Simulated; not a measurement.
```yaml
crystal:
  lattice:
    - [5.12753, 0.00000, 0.00000]
    - [0.00000, 5.12422, 0.00000]
    - [0.00000, 0.00000, 2.79360]
  atoms:
    - { symbol: Ge, position: [0.49929, 0.50000, 0.49965] }
    - { symbol: Ge, position: [0.99929, 0.00000, 0.99965] }
    - { symbol: Ge, position: [0.49929, 0.00000, 0.75035] }
    - { symbol: Ge, position: [0.99929, 0.50000, 0.25035] }
```

Space group I4₁/amd (the run itself found Imma); a cell that goes back to a database of computed crystals (as listed there, or changed since), not necessarily the ambient phase.

Theory: DFT PBEsol, scalar-relativistic, plane waves, PAW.

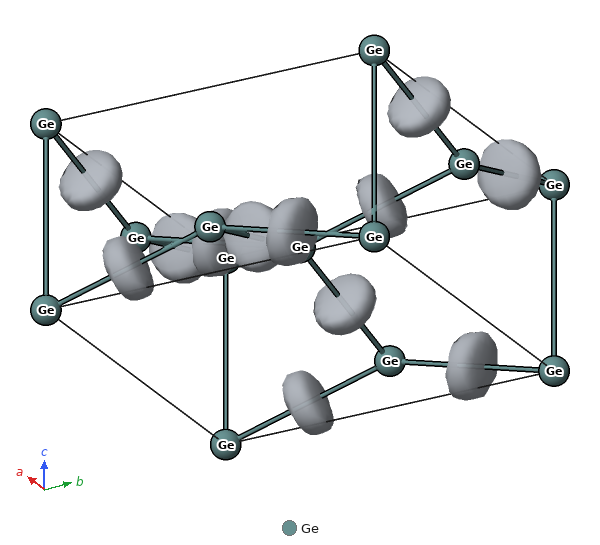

Ge. Isosurface of the electron localisation function at 0.55 (grey), seen at an oblique angle. Only the valence region is drawn (cores and ρ < 0.01 e/Å³ removed). Sticks mark near contacts.

In a PAW calculation such maps are meaningful between the atoms, not at the nuclei.

> What do the ELF domains correspond to?

The ELF exceeds this value in eight regions between bonded Ge–Ge atoms, counted in one cell of 4 atoms. Regions shared between cells count once.

Values along some short contacts:
Ge–Ge (2.66 Å): the ELF peaks at about 0.65 between the atoms. Ge–Ge (2.79 Å): the ELF is about 0.50 at the midpoint.

Run time: a run of the PBEsol single point behind this (2 atoms in its input) took 8 s of wall time on one thread of Intel Xeon 6975P-C (Granite Rapids), with a peak memory of 0.54 GiB. Command: `dft run input.yaml --threads 1 --pin off --max-ram 2560MiB --backend cpu --events-out ev --progress --plain --runs-dir out`. The host was shared, so the time is rough. The program was a development build.
